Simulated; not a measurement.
Input

```
crystal:
  lattice:
    - [0.0, 3.2326650028, 3.2326650028]
    - [3.2326650028, 0.0, 3.2326650028]
    - [3.2326650028, 3.2326650028, 0.0]
  atoms:
    - { symbol: Ba, position: [0.0, 0.0, 0.0] }
basis:
  ecutwfc: 420
  fft_grid_basis: typed
kpoints:
  mp_grid: { grid: [10, 10, 10] }
hamiltonian:
  xc: pbe
  pseudopotentials: { kind: paw }
scf:
  occupations: { method: gaussian, width: 0.05 }
  n_extra_bands: 6
output:
  forces: true
  stress: false
  eigenvalues: true
  bader: false
  write_density: false
  volumetric_format: npy
  band_densities:
    - { e_range: [-0.25, 0.25] }
    - { e_range: [-1.2, 0.0] }
    - { e_range: [0.0, 1.2] }
    - { e_range: [-14.4, -13.97] }
  dos:
    e_range: [-30, 8]
    de: 0.02
    method: { smearing: { sigma: 0.03, scheme: gaussian } }
    projected: { site_lists: { Ba: [Ba] } }
checkpoint:
  read: start.run
  write: ck
  compress: false
  write_wavefunctions: false
  write_every: 100000
```

Launched as:

```sh
dft run input.yaml --threads 1 --pin off --max-ram 2560MiB --backend cpu --events-out ev --progress --plain --runs-dir out
```

The picture shows the conventional cell (a = 6.47 Å, b = 6.47 Å, c = 6.47 Å, α = 90.00°, β = 90.00°, γ = 90.00°).

Space group Fm-3m. This isn't the usual form at ambient conditions. The cell comes from a database of computed structures, not from a measurement.

Theory: DFT PBE, scalar-relativistic, plane waves, PAW.

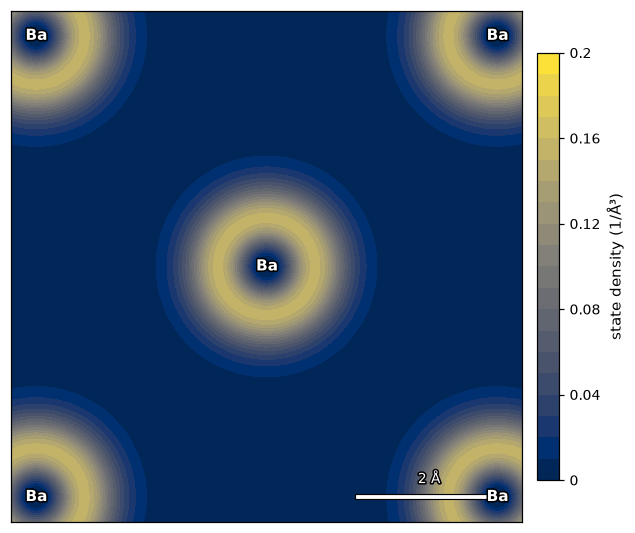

Ba. Density of the Kohn–Sham states from −14.40 to −13.97 eV about the Fermi level (a separate group of bands (semicore or deep states)), scaled to one electron a cell: a map on the (100) plane of the conventional cell.

In a PAW calculation such maps are meaningful between the atoms, not at the nuclei.

What is the character of these states?

Löwdin projections on the PAW files' atomic orbitals give Ba 5p (over 95 %). The group holds 6 electrons when full, in the cell of the calculation (1 atoms).

Of two timed runs behind this, the shorter took 4.5 s of wall time and the longer 7.4 s, on one thread of Arm Neoverse N1. The hosts were shared, and the program was a development build.
